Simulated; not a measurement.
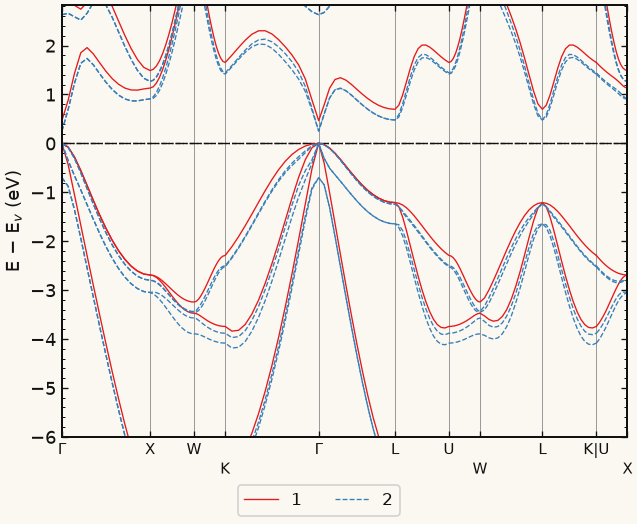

Band structures of zincblende GaSb, space group F-43m (No. 216), 2 atoms in the primitive cell (cubic a = 6.118 Å), by two methods on the same cell. Each is counted from its own valence-band top.

Question: Which curve is which? The methods: r2SCAN, r2SCAN+SOC.

Answer: 1 is r2SCAN; 2 is r2SCAN+SOC. r2SCAN gives a gap of 0.46 eV along the path and r2SCAN+SOC gives a gap of 0.25 eV along the path. Spin-orbit coupling splits levels that are degenerate without it.

Settings. r2SCAN: built-in PAW, no spin polarisation, no spin-orbit coupling, 8×8×8 k mesh, 500 eV cutoff, Fermi-Dirac smearing of 0.05 eV. r2SCAN+SOC: built-in PAW, spin-orbit coupling, no magnetisation, 6×6×6 k mesh, 500 eV cutoff, Fermi-Dirac smearing of 0.05 eV.

Bands are joined in order of energy. The PAW data sets were made with another functional. LDA, GGA and most meta-GGA functionals understate gaps.

Wall-clock times with 2 atoms in the input: r2SCAN band structure, 11 s on 2 threads of AMD EPYC 7R43 (Zen 3); r2SCAN band structure with spin-orbit coupling, 46 s on 2 threads of Intel Xeon at 2.7 GHz. This isn't a like-for-like benchmark. The hosts were shared with other jobs. The program was a development build.
